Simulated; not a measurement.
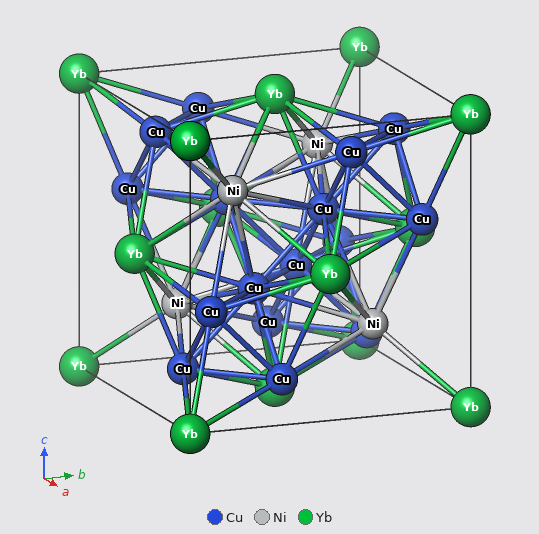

This ball-and-stick model is shown slightly off an axis. Lines trace the edges of the conventional unit cell.

Cell dimensions are a = 6.86 Å, b = 6.86 Å, c = 6.86 Å, α = 90.00°, β = 90.00°, γ = 90.00°.

The composition is YbCu4Ni.

**Lattice type?**

Face-centred cubic.

**How is Cu coordinated?**

Six Cu, three Ni and three Yb (about 2.4 Å to Cu, 2.8 Å to Ni, 2.8 Å to Yb).

**How do the bonded atoms link up through the crystal?**

The bonds build a three-dimensional framework.

Starting structure: a structure listed in the Materials Project. Earlier steps of the study, as a rule a relaxation of our own, may have changed the cell and positions, so they can lie some per cent off the listed ones. The program was used for an electronic-structure calculation on it.

Timing: the PBEsol single point behind this (24 atoms in its input) took 22 s (wall time) on 8 threads of Arm Neoverse N1, with a peak memory of 1.9 GiB. The host was shared with other jobs. The program was a development build.
